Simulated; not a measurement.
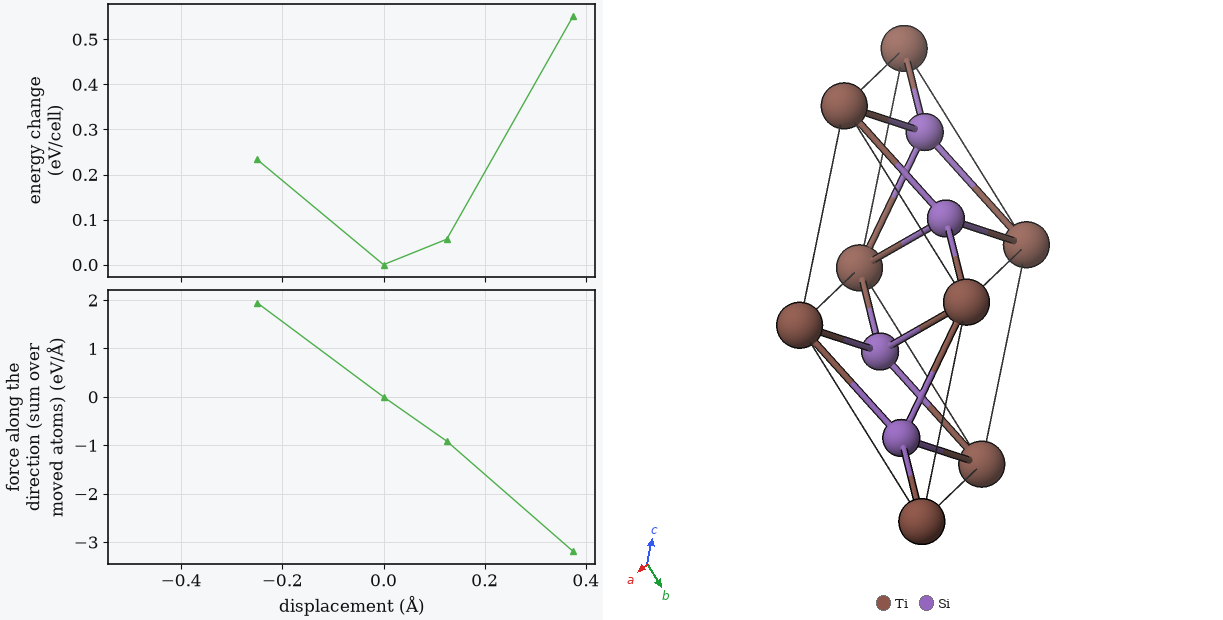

The figure shows the energy change and force along the direction (sum over moved atoms) against displacement for TiSi₂, space group Immm (No. 71). The cell is drawn beside the plot.

Structure:
```yaml
crystal:
  lattice:
    - [-1.48569, 1.70491, 4.20475]
    - [1.48569, -1.70491, 4.20475]
    - [1.48569, 1.70491, -4.20475]
  atoms:
    - { symbol: Ti, position: [0.00000, 0.00000, 0.00000] }
    - { symbol: Si, position: [0.32964, 0.32964, 0.00000] }
    - { symbol: Si, position: [0.67036, 0.67036, 0.00000] }
```

Computed with an electronic-structure code: all atoms of one element of a crystal moved along a line, all else fixed, by plane-wave density functional theory with PAW datasets, free energies less that of the undisturbed cell; scalar-relativistic. Level: PBE, no spin polarisation.

- wave cutoff: 420 eV
- k mesh: 22×22×22
- occupations: Gaussian
- smearing width: 0.15 eV
- k shift: (0, 0, 0) (mesh steps)
- start: relaxed
- moved element: Ti
- direction: (0.7071, 0.7071, 0) (Cartesian unit vector)

The point at displacement −0.500 Å is left out of the plot. What does the calculation give there?

| displacement (Å) | energy change (eV/cell) | force along the direction (sum over moved atoms) (eV/Å) |
| --- | --- | --- |
| −0.500 | 1.04 | 4.75 |

Time and hardware: 5 of the runs behind this (PBE single point; inputs of 3 atoms) needed 15 to 87 s of wall time each (median 44 s), on one thread of AMD EPYC 9R45 (Zen 5). Launch command: `dft run input.yaml --threads 1 --pin off --max-ram 2560MiB --backend cpu --events-out ev --progress --plain --runs-dir out`. The hosts were shared, and the program was a development build.
